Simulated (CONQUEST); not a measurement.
## A series of single points on SnSb

System: SnSb (Fm-3m, 4 atoms in the cell).
Method: Kohn-Sham DFT of a periodic cell, PBE, PseudoDojo NC PBE, no spin polarisation (CONQUEST 1.3).

The 7 runs differ only in the geometry, by an even scaling of the cell at fixed fractional positions. The structure derives from an entry of the Crystallography Open Database.

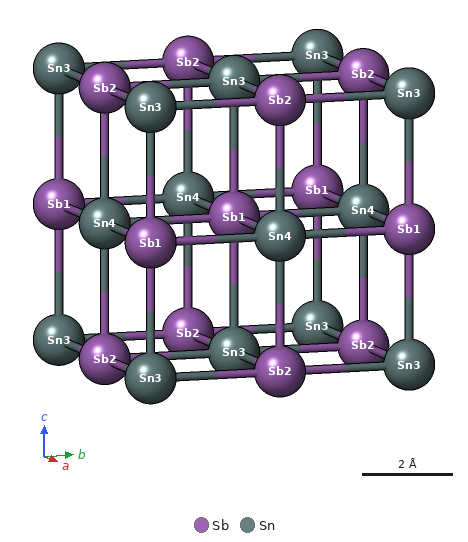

Figure 1. The structure of run 4 (ball-and-stick view of the cell 2 times as large as that of the calculation, set on its symmetry axes, seen slightly off an axis; atoms are numbered from 1 in the order of the input).

## Input of run 4
```
IO.Title SnSb
IO.Coordinates coords.dat
IO.FractionalAtomicCoords T
IO.Iprint 2
IO.Iprint_init 1
General.NumberOfSpecies 2
General.PseudopotentialType hamann
AtomMove.TypeOfRun static
AtomMove.FullStress T
Grid.PointsAlongX 48
Grid.PointsAlongY 48
Grid.PointsAlongZ 60
DM.SolutionMethod diagon
Diag.MPMesh T
Diag.GammaCentred T
Diag.MPMeshX 6
Diag.MPMeshY 6
Diag.MPMeshZ 5
Diag.kT 0.00183747
minE.SCTolerance 1e-6
SC.MaxIters 100
IO.AtomChargeOutput T
%block ChemicalSpeciesLabel
1 121.750 Sb
2 118.710 Sn
%endblock
```

Command:
```bash
OMP_NUM_THREADS=1 Conquest
```

Lattice vectors (Å) and fractional positions of run 4:
```
   4.334565    0.000000    0.000000
   0.000000    4.334565    0.000000
   0.000000    0.000000    6.130000
Sb  0.000000  0.000000  0.500000
Sb  0.500000  0.500000  0.000000
Sn  0.000000  0.000000  0.000000
Sn  0.500000  0.500000  0.500000
```

Run 2 has the same physical settings and fractional positions; its lattice vectors (Å) are:
```
   4.275982    0.000000    0.000000
   0.000000    4.275982    0.000000
   0.000000    0.000000    6.047152
```

## Results, with one run withheld

| run | volume per atom (Å³) | free energy per atom, from the lowest run given (meV) | pressure (GPa) |
| --- | --- | --- | --- |
| 1 | 27.066 | 45.56 | 6.36 |
| 2 | 27.642 | ? | ? |
| 3 | 28.217 | 12.98 | 2.90 |
| 4 | 28.793 | 4.57 | 1.88 |
| 5 | 29.369 | 0.00 | 0.66 |
| 6 | 29.945 | 0.28 | −0.79 |
| 7 | 30.521 | 4.22 | −1.37 |

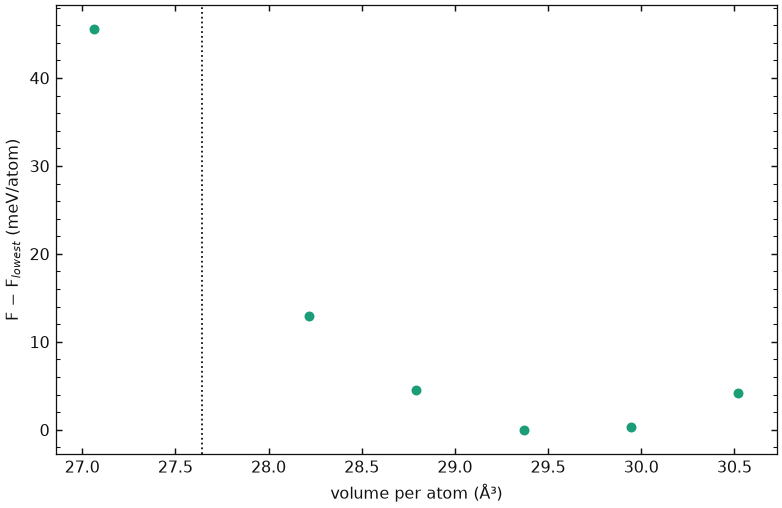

Figure 2. Free energy per atom of the runs given; the dotted line marks run 2.

What should run 2 give?

A cubic polynomial in V^(−2/3) (the Birch–Murnaghan form), fitted to the 6 runs given, misses them by at most 0.22 meV per atom. With x = V^(−2/3) − 0.10607 Å⁻², it reads F = 2.7985 + 3689.1 x + 1.0835e+06 x² − 6.7395e+06 x³ (meV per atom). At run 2 it gives 26.68 meV per atom, and the run itself gives 25.99. The slope of the fit gives a pressure −dF/dV of 4.50 GPa there, and the run prints 4.61 GPa. The two needn't agree exactly: the fit is approximate, and the printed stress carries an error of its own. The fit has its minimum at 29.647 Å³ per atom, where V d²F/dV² gives 58.5 GPa: the bulk modulus at this level, since symmetry fixes the shape and the positions.

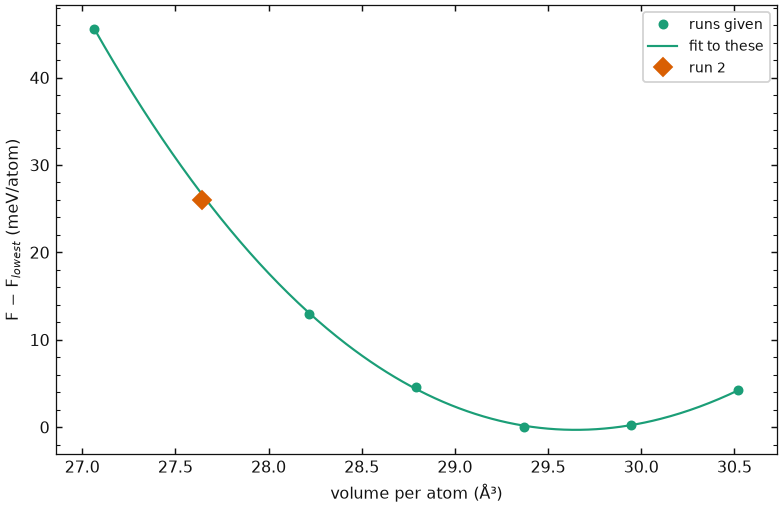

Figure 3. The fit and the withheld run.

## Some lines of the output (run 2)
```
[...]
      Using Fermi-Dirac smearing
          Free Energy (E-TS)               :      -339.484655277678485 Ha
          DFT Total Energy                 :      -339.471020600855923 Ha
          Free Energy (E-TS)               :      -339.477437239620713 Ha
          DFT Total Energy                 :      -339.476252600043608 Ha
          Free Energy (E-TS)               :      -339.477096511351363 Ha
          DFT Total Energy                 :      -339.476494574302706 Ha
          Free Energy (E-TS)               :      -339.477108807233606 Ha
          DFT Total Energy                 :      -339.476503677917208 Ha
          Free Energy (E-TS)               :      -339.477111627474073 Ha
          DFT Total Energy                 :      -339.476503893633321 Ha
      | Free Energy as E-TS      =      -339.477111627474073 Ha
      |* DFT total energy        =      -339.476503893633321 Ha
    force: Average pressure:      4.61400164 GPa
```

Notes: With a small basis of atomic orbitals these values can differ much from converged plane-wave results.

Run times: 7 timed runs behind this (PBE equation of state) took 76 to 97 s of wall time each (median 78 s), on one thread of Intel Xeon Platinum 8259CL (Skylake/Cascade Lake). The hosts were shared, so the times are rough.
